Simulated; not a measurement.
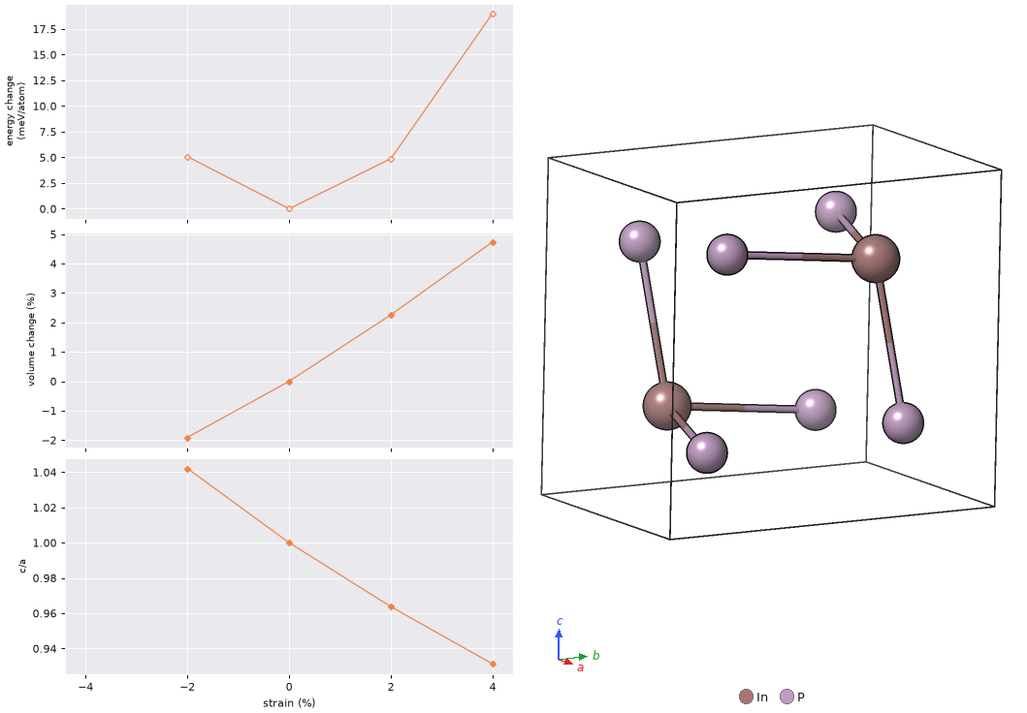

Plotted: energy change, volume change and c/a against strain for InP₃, space group R-3m (No. 166). The cell is drawn beside the plot.

Cell as given: a = 5.400 Å, b = 5.400 Å, c = 5.400 Å, α = 86.95°, β = 86.95°, γ = 86.95°; 8 atoms.

Computed with an electronic-structure code: energy, stress and cell of a relaxed crystal along a series of strains, atoms and what the cell freedom names relaxed within the symmetry; plane waves with PAW datasets, Γ-centred k mesh; energies extrapolated to zero smearing. Level: PBEsol, no spin polarisation.

wave cutoff 420 eV; k mesh 6×6×6; occupations Gaussian; smearing width 0.1 eV; strain kind biaxial in the ab plane; cell freedom length and tilt of c free.

The point at strain −4 % is left out of the plot. What does the calculation give there?

| strain (%) | energy change (meV/atom) | volume change (%) | c/a |
| --- | --- | --- | --- |
| −4 | 19.31 | −3.82 | 1.0866 |

Wall times with 8 atoms in the input: PBEsol single point, 10 s; PBEsol cell relaxation (4 runs), 2.4 to 3.1 min each. They ran on 2 threads of Arm Neoverse N1. This isn't a like-for-like benchmark. The hosts were shared, so the times are rough. The program was a development build.
